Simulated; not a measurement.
**Run report: W15S28 (charge +3), geometry relaxation (part 5 of 5)**

Continued. System: W15S28 (defect cell, 43 atoms in the cell, total charge +3). Method: DFT PBE+D3(BJ), scalar-relativistic, plane waves, PAW, spin-polarised; cutoff 420 eV, 2×2×2 k-mesh, Gaussian smearing of 0.01 eV, collinear spins. The structure derives from a Materials Project entry. It belongs to a series of runs on one base structure; here: W interstitial, charge +3, atoms relaxed at the host's cell.

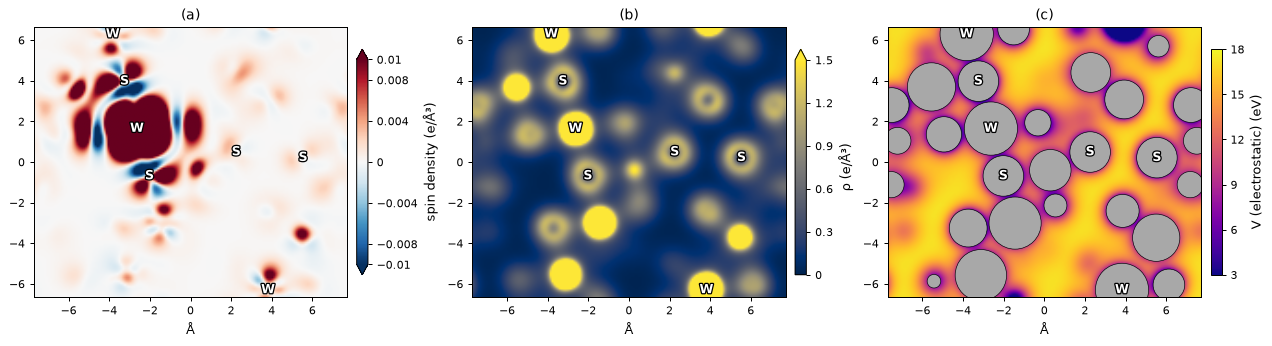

Fig. 1: (a) spin density; (b) valence electron density; (c) electrostatic potential (local pseudopotential plus Hartree) felt by an electron on the (111) plane of the calculation cell. Grey discs, where drawn, cover atomic cores. The plane passes through W and S nuclei. W–S (2.39 Å): the density is about 0.58 e/Å³ at the midpoint. W–S (2.41 Å): ρ at the midpoint is about 0.54 e/Å³. Away from the nuclei the density in this plane falls to 0.02 e/Å³ at its lowest. The largest spin moments sit on W: +1.4 μB in one cell of 43 atoms: a single local moment. The cell of the calculation (43 atoms) carries 3.0 μB net. Outside the cores the potential energy rises away from the atoms and is highest about 1.9 Å from the nearest atoms; outside the discs it spans about 14 eV, and its zero is arbitrary.

**Key numbers**

| quantity | value |
| --- | --- |
| outcome | converged |
| electrons treated | 375 |
| free energy | −181116.4012 eV |
| Fermi energy | 12.917 eV |
| gap on the k-point mesh | 0.45 eV |
| net moment of the cell | 3.00 μB |
| integrated absolute moment | 3.26 μB |
| final volume | 732.43 Å³ |
| largest force (length of the vector) at the end | 0.015 eV/Å |
| wall time | 11 min (CPU time 42 min) |
| peak memory | 3.6 GiB |

Spin–orbit coupling is left out, which matters for W.

Hardware used: 4 threads of Arm Neoverse N1. The machine was shared, and the program was a development build.
